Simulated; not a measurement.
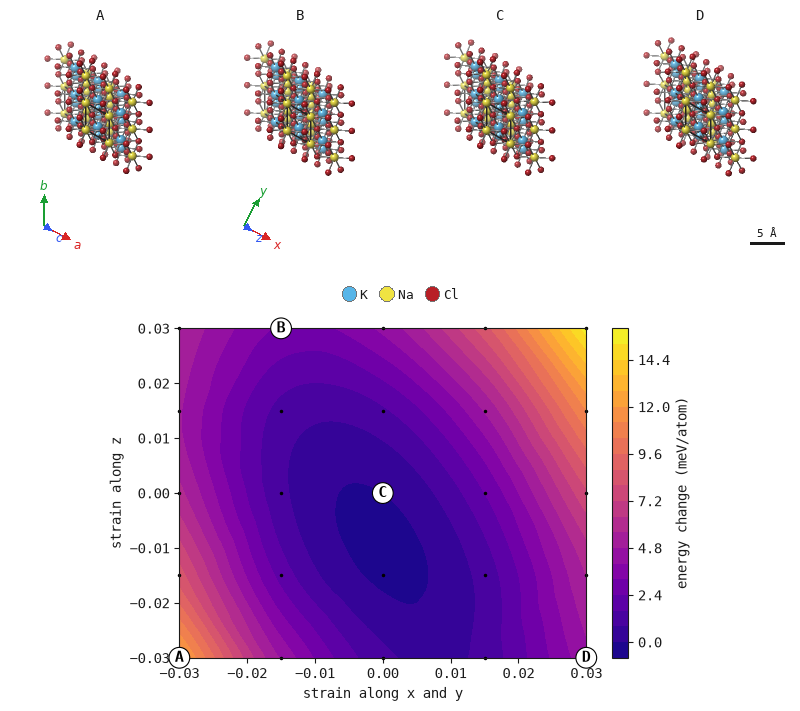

Energy scan for solid KNaCl2 (R-3m), in which the cell is strained equally along x and y and separately along z, with the atoms kept at their fractional coordinates. x, y and z are the Cartesian axes of the input. The map is interpolated between the computed points (dots). The lettered frames are marked on it. Style: ball-and-stick. Shown: the conventional cell (3 times the calculation's cell), repeated 2 × 2 × 1 with one cell outlined, along the c axis, with a slight tilt. Lengths and directions refer to the drawn axes.

All numbers below come from DFT PBEsol, scalar-relativistic, plane waves, PAW. Settings: plane-wave cutoff 420 eV; k-point mesh 6 × 6 × 6; occupations gaussian; smearing width 0.05 eV; no spin polarisation. Energies (free energies at the smearing named) are counted from the cell as listed in its source, which wasn't relaxed.

### What does the map show?

In pairs of (strain along x and y; strain along z): the lowest computed point lies at (0.000, −0.015) (−0.2 meV/atom), the highest at (0.030, 0.030) (15.5 meV/atom). The valley is tilted: raising the in-plane strain is made harder by raising the strain along z (cross term 0.56 of the geometric mean of the two curvatures). Over the ranges scanned the energy rises more along the first axis, the in-plane strain. The pressure runs from −1.7 GPa at (0.030, 0.030) to 2.2 GPa at (−0.030, −0.030). The frames lie at A (−0.030, −0.030): 12.5 meV/atom, B (−0.015, 0.030): 3.1 meV/atom, C (0.000, 0.000): 0.0 meV/atom, D (0.030, −0.030): 4.5 meV/atom.

Timing: 25 of the runs behind this (PBEsol single point; inputs of 4 atoms) took 1.1 to 1.2 s of wall time each (median 1.1 s), on one thread (processor not recorded). The program was a development build.
